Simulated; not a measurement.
## Electronic structure of Nb2O5 in real space

The calculation's input:

```
crystal:
  lattice:
    - [6.9632673996, -2.064882797, 0.0076902027]
    - [6.9632673996, 2.064882797, 0.0076902027]
    - [-0.0578744677, 0.0, 3.9823766086]
  atoms:
    - { symbol: Nb, position: [0.8536457123, 0.8536457123, 0.9334866483] }
    - { symbol: Nb, position: [0.1463542877, 0.1463542877, 0.0665133517] }
    - { symbol: O, position: [0.8512102742, 0.8512102742, 0.4879447902] }
    - { symbol: O, position: [0.1487897258, 0.1487897258, 0.5120552098] }
    - { symbol: O, position: [0.0, 0.0, 0.0] }
    - { symbol: O, position: [0.6847908519, 0.6847908519, 0.0039708332] }
    - { symbol: O, position: [0.3152091481, 0.3152091481, 0.9960291668] }
basis:
  ecutwfc: 500
kpoints:
  mp_grid: { grid: [6, 6, 6] }
hamiltonian:
  xc: r2scan
scf:
  occupations: { method: gaussian, width: 0.05 }
output:
  forces: true
  stress: true
  eigenvalues: true
  write_density: true
  write_potential: true
  elf: true
  volumetric_format: npy
```

Run with:

```sh
dft run input.yaml --threads 2 --pin off --max-ram 5120MiB --backend cpu --events-out ev --progress --plain --runs-dir out
```

Below, planes, directions and counts refer to the conventional cell (a = 13.93 Å, b = 4.13 Å, c = 3.98 Å, α = 90.00°, β = 90.77°, γ = 90.00°).

Space group C2/m; a structure from a database of computed crystals, not necessarily the ambient phase; changed on purpose from its base cell (strain +0.080 along x and y, +0.000 along z, atoms carried along); not relaxed (largest force 0.8 eV/Å); computed pressure about −20 GPa in this cell.

All numbers below come from DFT r2SCAN, scalar-relativistic, plane waves, PAW.

In a PAW calculation such maps are meaningful between the atoms, not at the nuclei.

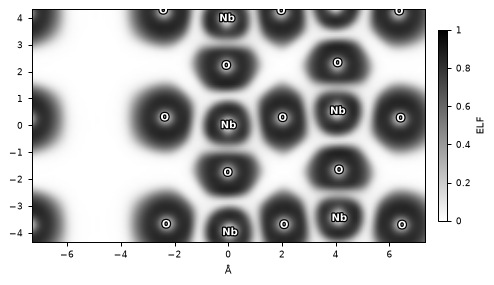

Figure 1. Electron localisation function on the (010) plane of the conventional cell.

Q: What does the map show?

A: Atoms in the plane: Nb and O. Nb–O (1.77 Å): the ELF peaks at about 0.80 in the valence shell of O, 0.5 Å from its nucleus, and drops to about 0.35 between the two atoms. Nb–O (2.05 Å): the ELF peaks at about 0.80 in the valence shell of O, 0.6 Å from its nucleus, and drops to about 0.20 between the two atoms (no localised pair shows between them). The features right at Nb lie inside the PAW spheres, where the map follows smoothed inner orbitals and isn't to be read closely.

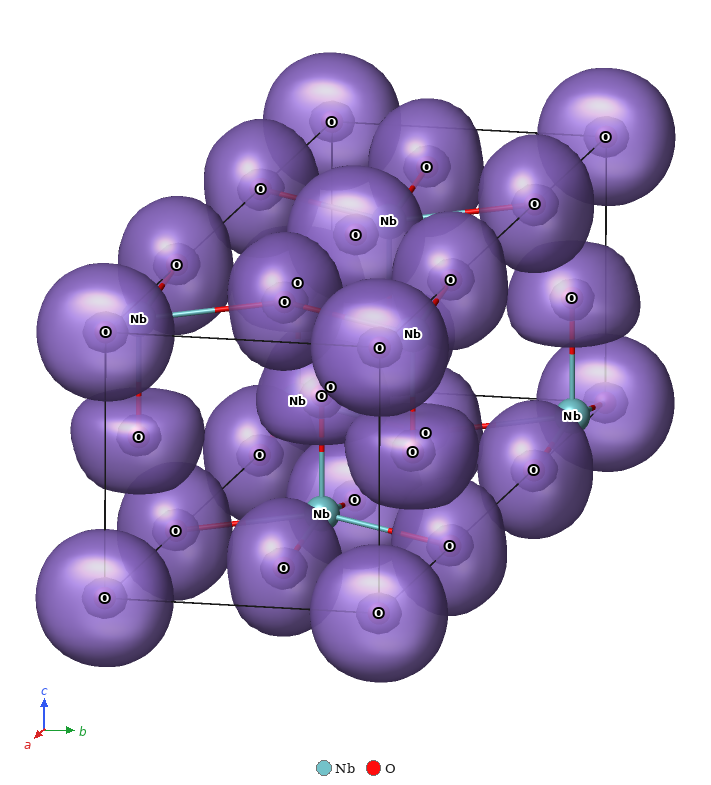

Figure 2. Isosurface of the electron localisation function at 0.65 (purple), seen slightly off an axis. Only the valence region is drawn (cores and ρ < 0.01 e/Å³ removed). Sticks mark near contacts.

Q: What do the ELF domains correspond to?

A: The surface consists of ten regions wrapped around O (the valence shell of each), counted in one cell of 14 atoms. Any copies at cell faces, edges or corners count once.

Q: Metal or insulator at this level of theory?

A: It is gapped, with a Kohn–Sham gap of 2.3 eV at the computed k-points, an upper bound to the gap of this method.

The r2SCAN single point behind this (7 atoms in its input) took 25 s on 2 threads of Arm Neoverse V2, with a peak memory of 0.89 GiB. The host was shared with other jobs. The program was a development build.
